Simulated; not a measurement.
# Two runs on Al3Cu

System: Al3Cu (4 atoms in the cell).
Method of run 1: DFT PBEsol, scalar-relativistic, plane waves, PAW, no spin polarisation.

The structure was made by swapping elements on the sites of another compound; it need not be a known phase. Text and figures count atoms from 1; the logs count them from 0 in places.

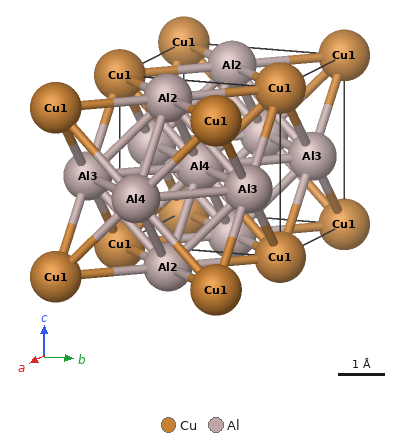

**Figure 1.** The input geometry (ball-and-stick view of the cell of the calculation, repeated 2 × 1 × 1, seen slightly off an axis; atoms are numbered from 1 in the order of the input).

Input, run 1:
```yaml
crystal:
  lattice:
    - [3.767041731, 0.0, 0.0]
    - [0.0, 3.767041731, 0.0]
    - [0.0, 0.0, 3.767041731]
  atoms:
    - { symbol: Cu, position: [0.0, 0.0, 0.0] }
    - { symbol: Al, position: [0.5, 0.5, 0.0] }
    - { symbol: Al, position: [0.5, 0.0, 0.5] }
    - { symbol: Al, position: [0.0, 0.5, 0.5] }
basis:
  ecutwfc: 420
kpoints:
  mp_grid: { grid: [12, 12, 12] }
hamiltonian:
  xc: pbesol
scf:
  occupations: { method: gaussian, width: 0.1 }
output:
  forces: true
  stress: true
  eigenvalues: true
  populations: true
```

Hardware: 1 thread of an x86-64 CPU, shared host.

Output, shortened to warnings, some set-up lines, iterations and results (run 1):
```
Basis set: ecut = 420 eV, 1021 PW (Γ), exchange–correlation on 54×54×54 points (8 copies of the dense FFT grid, shifted against one another)
Symmetry: 48 space group operations
k-points: 84 of 1728
Initial density: superposition of atomic densities (neutral atoms: chi_scale 0, normalization atom), corrected by the library's trained network
[...]
SCF iter   1: F=—  HF=-8162.361561 eV  |F-HF|=—  |Δ(HF+E_count)|=         —  Δρ=6.11e-3  dr2=9.83e-3  ethr=1.77e-3  ⟨swp⟩=6.1  Hψ=8214  notcnv=0
SCF iter   2: F=—  HF=-8162.358817 eV  |F-HF|=—  |Δ(HF+E_count)|=   2.74e-3  Δρ=1.40e-3  dr2=2.28e-3  ethr=3.51e-5  ⟨swp⟩=2.5  Hψ=3366  notcnv=0
SCF iter   3: F=—  HF=-8162.358426 eV  |F-HF|=—  |Δ(HF+E_count)|=   3.91e-4  Δρ=1.04e-3  dr2=8.43e-4  ethr=8.16e-6  ⟨swp⟩=1.0  Hψ=1495  notcnv=0
SCF iter   4: F=—  HF=-8162.358197 eV  |F-HF|=—  |Δ(HF+E_count)|=   2.29e-4  Δρ=3.54e-4  dr2=1.26e-4  ethr=3.01e-6  ⟨swp⟩=2.1  Hψ=2142  notcnv=0
SCF iter   5: F=—  HF=-8162.358160 eV  |F-HF|=—  |Δ(HF+E_count)|=   3.73e-5  Δρ=7.01e-5  dr2=6.45e-6  ethr=4.51e-7  ⟨swp⟩=2.1  Hψ=2238  notcnv=0
SCF iter   6: F=—  HF=-8162.358121 eV  |F-HF|=—  |Δ(HF+E_count)|=   3.88e-5  Δρ=7.95e-6  dr2=5.79e-8  ethr=3.57e-10  ⟨swp⟩=3.9  Hψ=6576  notcnv=0
SCF iter   7: F=-8162.358121 eV  HF=-8162.358121 eV  |F-HF|=1.15e-10  |Δ(HF+E_count)|=   2.29e-9  Δρ=1.69e-6  dr2=9.56e-10  ethr=2.07e-10  ⟨swp⟩=2.0  Hψ=5003  notcnv=0
SCF 1 converged in 7 iterations: F = -8162.358121 eV  dr2 = 9.56e-10
SCF converged after 7 iterations
Free energy (F): -8162.358121 eV
Harris-Foulkes:  -8162.358121 eV  (|F-HF|=1.15e-10)
Internal energy: -8162.353066 eV  (E = F + TS)
E sigma→0 (E₀):  -8162.355594 eV
Entropy (-TS):   -0.005055 eV (-1.264 meV/atom)
Fermi energy:    11.533309 eV
--- Per-component energies (eV) ---
  E_band       = -419.375988
  E_kinetic    = 376.796969
  E_local      = -5877.263783  (includes V_loc(G=0)·N_el)
  E_nonlocal   = 420.216516
  E_hartree    = 2662.224524
  E_xc         = -211.380409
  E_vxc        = -208.207695  (∫ρ·V_xc dr)
  E_paw        = -2988.263192  (= ΣΔE_a)
  E_vpaw       = -455.366248  (= ΣTr[D̂ρ^β])
  E_aug_tail   = 0.000233  (compensation charges beyond the density's cutoff)
  E_ewald      = -2544.947543
  E_core_change = 0.263619  (= ΣΔE_core)
  E_smearing   = -0.005055  (= −TS)
  E_closure    = -0.000000  (closes the sum)
  Σ components = -8162.358121   (vs F -8162.358121, Δ=0.00e0)
--- Forces (eV/Å), atoms counted from 1 ---
  atom   1  Cu     0.00000000     0.00000000     0.00000000
  atom   2  Al     0.00000000    -0.00000000    -0.00000000
  atom   3  Al    -0.00000000    -0.00000000     0.00000000
  atom   4  Al     0.00000000    -0.00000000     0.00000000
  max |Σ_I F_I| component: 1.77e-30 eV/Å
--- Stress (GPa, compression-positive) ---
       12.233535      -0.000000       0.000000
        0.000000      12.233535       0.000000
        0.000000       0.000000      12.233535
  P = ⅓ Tr σ = 12.2335 GPa (122.335 kbar)
--- Löwdin populations: 4 sites ---
  site symbol       q [e]
     0     Cu     18.3819
     1     Al      3.1254
     2     Al      3.1254
     3     Al      3.1254
  spilling = 0.008641 (of n_electrons = 28.000000)
```

Run 2 used a changed input.

The two runs side by side:

| quantity | run 1 | run 2 |
| --- | --- | --- |
| outcome | converged | converged |
| free energy per atom (eV) | −2040.5895 | −2040.5826 |
| energy per atom, smearing taken to zero (eV) | −2040.5889 | −2040.5817 |
| gap on the mesh (eV) | 0.00 | 0.00 |
| pressure (GPa) | 12.23 | 11.84 |
| largest force (eV/Å) | 0.000 | 0.000 |
| SCF iterations | 7 | 6 |
| irreducible k-points | 84 | 20 |
| plane waves at Γ | 1021 | 1021 |
| wall time (shared host) | 5.5 s | 1.4 s |

What was changed in the input?

The change (lines with − go, lines with + come):
```diff
-  mp_grid: { grid: [12, 12, 12] }
+  mp_grid: { grid: [6, 6, 6] }
-  populations: true
```

The free energy of run 2 is 7.0 meV per atom higher, which measures how much it depends on this numerical setting. The pressure goes from 12.23 to 11.84 GPa. The SCF takes 6 iterations against 7. The irreducible k-points go from 84 to 20.

Output, shortened to warnings, some set-up lines, iterations and results (run 2):
```
Basis set: ecut = 420 eV, 1021 PW (Γ), exchange–correlation on 54×54×54 points (8 copies of the dense FFT grid, shifted against one another)
Symmetry: 48 space group operations
k-points: 20 of 216
Initial density: superposition of atomic densities (neutral atoms: chi_scale 0, normalization atom), corrected by the library's trained network
[...]
SCF iter   1: F=—  HF=-8162.333623 eV  |F-HF|=—  |Δ(HF+E_count)|=         —  Δρ=6.53e-3  dr2=1.06e-2  ethr=1.77e-3  ⟨swp⟩=6.1  Hψ=1957  notcnv=0
SCF iter   2: F=—  HF=-8162.330770 eV  |F-HF|=—  |Δ(HF+E_count)|=   2.85e-3  Δρ=1.22e-3  dr2=1.53e-3  ethr=3.78e-5  ⟨swp⟩=2.2  Hψ=764  notcnv=0
SCF iter   3: F=—  HF=-8162.330497 eV  |F-HF|=—  |Δ(HF+E_count)|=   2.73e-4  Δρ=9.59e-4  dr2=5.13e-4  ethr=5.46e-6  ⟨swp⟩=1.9  Hψ=462  notcnv=0
SCF iter   4: F=—  HF=-8162.330363 eV  |F-HF|=—  |Δ(HF+E_count)|=   1.33e-4  Δρ=2.04e-4  dr2=3.82e-5  ethr=1.83e-6  ⟨swp⟩=2.2  Hψ=510  notcnv=0
SCF iter   5: F=—  HF=-8162.330318 eV  |F-HF|=—  |Δ(HF+E_count)|=   4.51e-5  Δρ=4.34e-5  dr2=2.03e-6  ethr=1.36e-7  ⟨swp⟩=2.1  Hψ=501  notcnv=0
SCF iter   6: F=-8162.330318 eV  HF=-8162.330318 eV  |F-HF|=2.33e-8  |Δ(HF+E_count)|=   3.68e-7  Δρ=2.91e-6  dr2=7.50e-9  ethr=3.57e-10  ⟨swp⟩=3.8  Hψ=1432  notcnv=0
SCF 1 converged in 6 iterations: F = -8162.330318 eV  dr2 = 7.50e-9
SCF converged after 6 iterations
Free energy (F): -8162.330318 eV
Harris-Foulkes:  -8162.330318 eV  (|F-HF|=2.33e-8)
Internal energy: -8162.323519 eV  (E = F + TS)
E sigma→0 (E₀):  -8162.326919 eV
Entropy (-TS):   -0.006799 eV (-1.700 meV/atom)
Fermi energy:    11.567317 eV
--- Per-component energies (eV) ---
  E_band       = -419.530251
  E_kinetic    = 376.814300
  E_local      = -5876.950689  (includes V_loc(G=0)·N_el)
  E_nonlocal   = 420.037169
  E_hartree    = 2662.023455
  E_xc         = -211.369073
  E_vxc        = -208.199817  (∫ρ·V_xc dr)
  E_paw        = -2988.194990  (= ΣΔE_a)
  E_vpaw       = -455.272616  (= ΣTr[D̂ρ^β])
  E_aug_tail   = 0.000233  (compensation charges beyond the density's cutoff)
  E_ewald      = -2544.947543
  E_core_change = 0.263619  (= ΣΔE_core)
  E_smearing   = -0.006799  (= −TS)
  E_closure    = 0.000000  (closes the sum)
  Σ components = -8162.330318   (vs F -8162.330318, Δ=0.00e0)
--- Forces (eV/Å), atoms counted from 1 ---
  atom   1  Cu     0.00000000    -0.00000000     0.00000000
  atom   2  Al    -0.00000000     0.00000000     0.00000000
  atom   3  Al     0.00000000    -0.00000000     0.00000000
  atom   4  Al     0.00000000     0.00000000     0.00000000
  max |Σ_I F_I| component: 1.90e-30 eV/Å
--- Stress (GPa, compression-positive) ---
       11.837063       0.000000       0.000000
        0.000000      11.837063       0.000000
        0.000000       0.000000      11.837063
  P = ⅓ Tr σ = 11.8371 GPa (118.371 kbar)
```

For run 1: The cell is under a pressure of 12.2 GPa at this level, so it is not at its volume of zero pressure. For run 2: The cell is under a pressure of 11.8 GPa at this level, so it is not at its volume of zero pressure.
